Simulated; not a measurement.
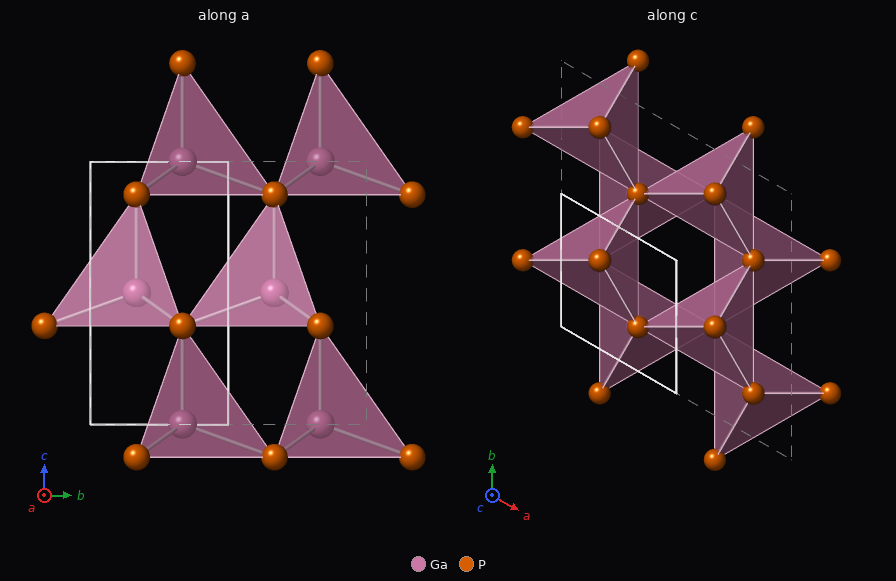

Shown here is a polyhedral view of the crystal, taken along the a axis and along the c axis. A block of 2×2×1 cells is shown, with one conventional unit cell in solid outline. Some neighbours outside the box are added.

GaP, space group P6_3mc (No. 186), a = 3.84 Å, b = 3.84 Å, c = 6.34 Å, α = 90.00°, β = 90.00°, γ = 120.00°.

Level of theory and settings: DFT r2SCAN, scalar-relativistic, plane waves, PAW, plane-wave cutoff 500 eV, a 12×12×6 k-point grid, Gaussian smearing of 0.02 eV, no spin polarisation.

Is it conducting or gapped at this level?

Answer. A semiconductor at this level, with a gap of 1.74 eV on the k-mesh (the true edges may lie between mesh points, so the gap can be somewhat smaller).

Source of the structure: a structure listed in the Materials Project, with elements exchanged, so it need not be a known form of the compound. The structure drawn was relaxed with the program, DFT r2SCAN, scalar-relativistic, plane waves, PAW.

The r2SCAN cell relaxation behind this (4 atoms in its input) took 2.4 min of wall time on one thread of AMD EPYC 7R43 (Zen 3), with a peak memory of 0.64 GiB. The host was shared, and the program was a development build.
